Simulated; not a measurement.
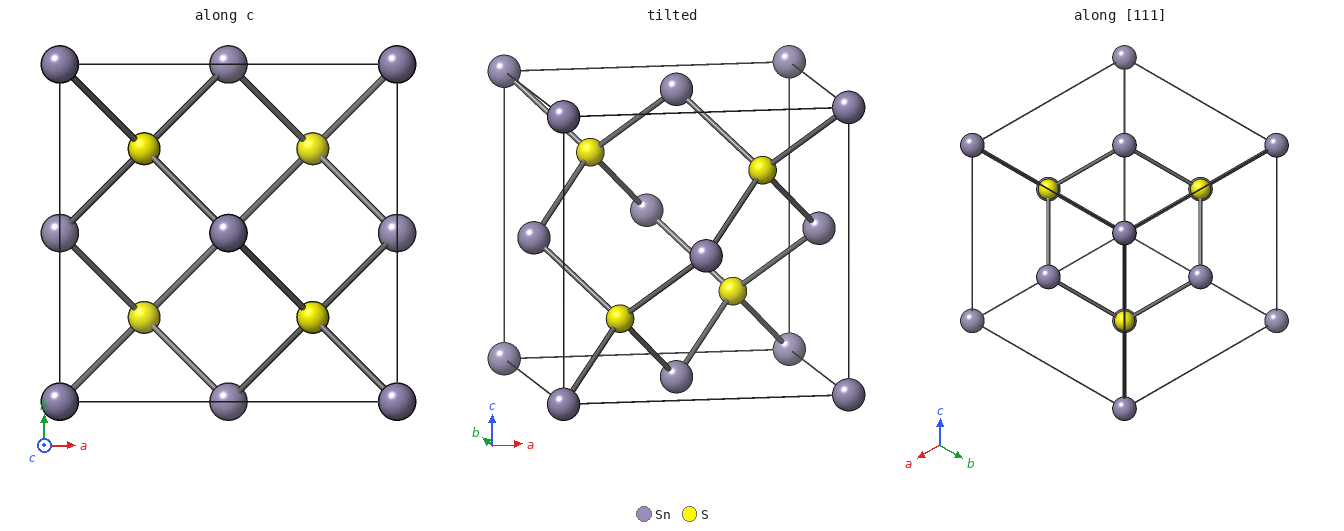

View along the c axis, slightly off an axis and along [111], drawn as a ball-and-stick model. The frame is the conventional unit cell; atoms at its boundary are shown with their periodic copies.

The lattice constants are a = 6.68 Å, b = 6.68 Å, c = 6.68 Å, α = 90.00°, β = 90.00°, γ = 90.00°.

Counted as bonded: S–Sn up to 3.17 Å (cut-off distances).

**What is the formula unit?**

SnS. The cell holds 4 Sn, 4 S, counting shared atoms by their share.

**Which of the Bravais lattices applies?**

Face-centred cubic.

**Which space group does it belong to?**

F-43m (No. 216), with Sn on 4a and S on 4c.

**What structure family is shown?**

Zinc blende (sphalerite type).

**How many neighbours does S have, and of what kind?**

Each S has four Sn in a tetrahedral arrangement at about 2.9 Å.

**Is the bonded network molecular, chain-like, layered or three-dimensional?**

The bonds build a three-dimensional framework.

It derives from a structure listed in the Materials Project. The cell was then strained or its atoms displaced on purpose. The program was used for an electronic-structure calculation on it.

The PBE single point behind this (2 atoms in its input) took 5.8 s of wall time on one thread (processor not recorded). The program was a development build.
